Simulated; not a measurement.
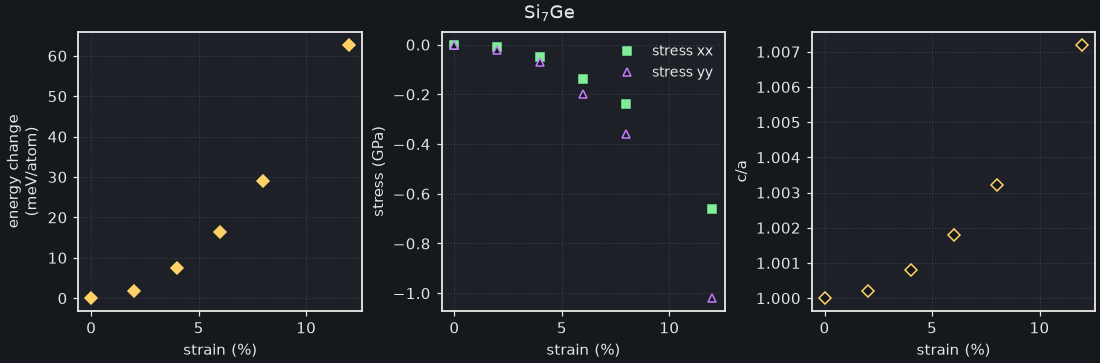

Caption: Energy change, stress xx, c/a and stress yy against strain for Si₇Ge, space group P-43m (No. 215).

The energy change rises from 0.00 meV/atom at strain 0 % to 62.77 meV/atom at 12 %. The stress xx falls from 0.00 GPa at strain 0 % to −0.66 GPa at 12 %. The c/a rises from 1.0000 at strain 0 % to 1.0072 at 12 %. The stress yy falls from 0.00 GPa at strain 0 % to −1.02 GPa at 12 %.

Calculation: energy, stress and cell of a relaxed crystal along a series of strains, atoms and what the cell freedom names relaxed within the symmetry; stress is positive in compression; plane waves with PAW datasets, Γ-centred k mesh; energies extrapolated to zero smearing. Level: PBEsol, no spin polarisation.

wave cutoff 420 eV; k mesh 8×8×8; occupations Gaussian; smearing width 0.01 eV; strain kind shear ca; cell freedom cell held, c moved along a by strain times its height.

Structure:
```xyz
8
Lattice="5.4592 0.0000 0.0000 0.0000 5.4592 0.0000 0.0000 0.0000 5.4592" Properties=species:S:1:pos:R:3 pbc="T T T"
Si    1.3790    1.3790    1.3790
Si    0.0000    2.7296    2.7296
Si    2.7296    2.7296    0.0000
Si    2.7296    0.0000    2.7296
Si    4.0802    1.3790    4.0802
Si    4.0802    4.0802    1.3790
Si    1.3790    4.0802    4.0802
Ge    0.0000    0.0000    0.0000
```

Note: a crossing between the sampled k points may be missed; the gap is small or closes, and spin-orbit coupling could change it; narrow smearing for a metal.

Wall times with 8 atoms in the input: PBEsol single point, 13 s on 2 threads of Arm Neoverse V1; PBEsol relaxation (5 runs), 2 to 2.3 min each on 2 threads of Arm Neoverse V2. Launch command: `dft run input.yaml --threads 2 --pin off --max-ram 5120MiB --backend cpu --events-out ev --progress --plain --runs-dir out`. This isn't a like-for-like benchmark. The hosts were shared, so the times are rough. The program was a development build.
